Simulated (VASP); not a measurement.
## In2Pt: 7 runs along one coordinate

System: In2Pt (Fm-3m, 3 atoms in the cell).
Method: Kohn-Sham DFT of a periodic cell, PBE, VASP PAW PBE potentials, recommended, no spin polarisation (VASP 6.6.1).

The 7 runs differ only in the geometry, by an even scaling of the cell at fixed fractional positions. The structure derives from an entry of the Crystallography Open Database.

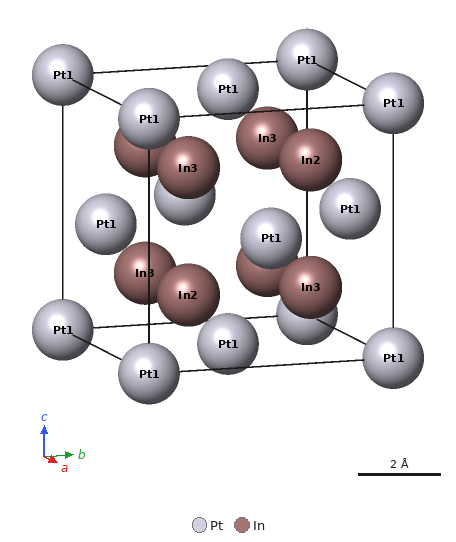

Figure 1. The structure of run 4 (spheres-only view of the cell 4 times as large as that of the calculation, set on its symmetry axes, seen slightly off an axis; atoms are numbered from 1 in the order of the input).

**INCAR of run 4**
```
SYSTEM = In2Pt
PREC = Accurate
ENCUT = 520
EDIFF = 1E-7
ISMEAR = -1
SIGMA = 0.05
LREAL = .False.
LASPH = .True.
NELM = 80
ALGO = Normal
ISIF = 2
LWAVE = .False.
LCHARG = .False.
GGA = PE
NBANDS = 25
```

**KPOINTS of run 4**
```
Automatic mesh
0
Gamma
  7 7 7
  0 0 0
```

**POSCAR of run 4**
```
In2Pt
1.0
    0.0000000000      3.1820000000      3.1820000000
    3.1820000000      0.0000000000      3.1820000000
    3.1820000000      3.1820000000      0.0000000000
Pt In
1 2
Direct
    0.0000000000      0.0000000000      0.0000000000
    0.7500000000      0.7500000000      0.7500000000
    0.2500000000      0.2500000000      0.2500000000
```

Command:
```bash
cat potpaw_PBE.64/Pt/POTCAR potpaw_PBE.64/In_d/POTCAR > POTCAR
mpirun -np 1 vasp_std > vasp.out
```

Run 6 has the same physical settings and fractional positions; its lattice vectors (Å) are:
```
   0.000000    3.223873    3.223873
   3.223873    0.000000    3.223873
   3.223873    3.223873    0.000000
```

**Results, with one run withheld**

| run | volume per atom (Å³) | free energy per atom, from the lowest run given (meV) | pressure (GPa) |
| --- | --- | --- | --- |
| 1 | 20.190 | 97.65 | 14.30 |
| 2 | 20.620 | 63.54 | 11.03 |
| 3 | 21.049 | 37.70 | 8.13 |
| 4 | 21.479 | 19.18 | 5.55 |
| 5 | 21.908 | 7.22 | 3.26 |
| 6 | 22.338 | ? | ? |
| 7 | 22.767 | 0.00 | −0.57 |

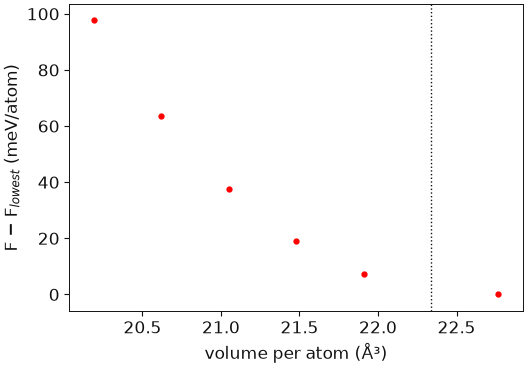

Figure 2. Free energy per atom of the runs given; the dotted line marks run 6.

Estimate the energy of run 6 from the others.

A cubic polynomial in V^(−2/3) (the Birch–Murnaghan form), fitted to the 6 runs given, misses them by at most 0.01 meV per atom. With x = V^(−2/3) − 0.13011 Å⁻², it reads F = 25.744 + 10168 x + 1.0187e+06 x² + 4.3677e+06 x³ (meV per atom). At run 6 it gives 1.02 meV per atom, and the run itself gives 1.06. The slope of the fit gives a pressure −dF/dV of 1.31 GPa there, and the run prints 1.22 GPa. The two needn't agree exactly: the fit is approximate, and the printed stress carries an error of its own. The fit has its minimum at 22.642 Å³ per atom, where V d²F/dV² gives 93.4 GPa: the bulk modulus at this level, since symmetry fixes the shape and the positions.

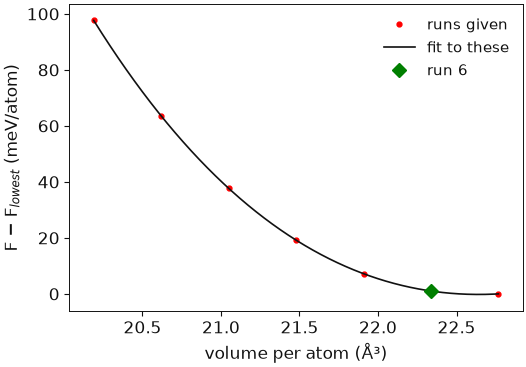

Figure 3. The fit and the withheld run.

**OSZICAR and lines of OUTCAR (run 6)**
```
N       E                     dE             d eps       ncg     rms          rms(c)
DAV:   1     0.319181559623E+03    0.31918E+03   -0.17736E+04  1008   0.192E+03
DAV:   2     0.153263919605E+02   -0.30386E+03   -0.29106E+03  1040   0.434E+02
DAV:   3    -0.120966598055E+02   -0.27423E+02   -0.26823E+02  1191   0.143E+02
DAV:   4    -0.128912344245E+02   -0.79457E+00   -0.79306E+00  1235   0.253E+01
DAV:   5    -0.129317989722E+02   -0.40565E-01   -0.40561E-01  1529   0.502E+00    0.754E+00
DAV:   6    -0.126953538308E+02    0.23645E+00   -0.53926E-01  1211   0.771E+00    0.338E+00
DAV:   7    -0.126368234544E+02    0.58530E-01   -0.86080E-02  1417   0.430E+00    0.163E+00
DAV:   8    -0.126255366887E+02    0.11287E-01   -0.36895E-02  1277   0.145E+00    0.374E-01
DAV:   9    -0.126255652153E+02   -0.28527E-04   -0.40171E-03  1243   0.879E-01    0.103E-01
DAV:  10    -0.126257317100E+02   -0.16649E-03   -0.23992E-04  1146   0.179E-01    0.393E-02
DAV:  11    -0.126257796212E+02   -0.47911E-04   -0.49675E-05  1096   0.461E-02    0.718E-03
DAV:  12    -0.126257850091E+02   -0.53878E-05   -0.64139E-06  1287   0.149E-02    0.499E-03
DAV:  13    -0.126257854125E+02   -0.40344E-06   -0.11672E-06   922   0.525E-03    0.138E-03
DAV:  14    -0.126257853055E+02    0.10698E-06   -0.10765E-07   985   0.303E-03    0.407E-04
DAV:  15    -0.126257853842E+02   -0.78622E-07   -0.13837E-08   599   0.149E-03
   1 F= -.12625785E+02 E0= -.12619744E+02  d E =-.120835E-01
[... from OUTCAR:]
  free energy    TOTEN  =       -12.62578538 eV
  energy without entropy =      -12.61370191  energy(sigma->0) =      -12.61974365
 E-fermi :   8.0856     XC(G=0): -10.8675     alpha+bet :-13.8266
  free  energy   TOTEN  =       -12.6257853842 eV
  energy  without entropy=      -12.6137019101  energy(sigma->0) =      -12.61974365
```

Notes: Spin–orbit coupling is left out, which matters for Pt.

Wall times with 3 atoms in the input: PBE single point, 43 s; PBE equation of state (6 runs), 45 to 71 s each. They ran on one MPI rank of Intel Xeon Platinum 8375C (Ice Lake). This isn't a like-for-like benchmark. The hosts were shared with other jobs, which can slow a run.
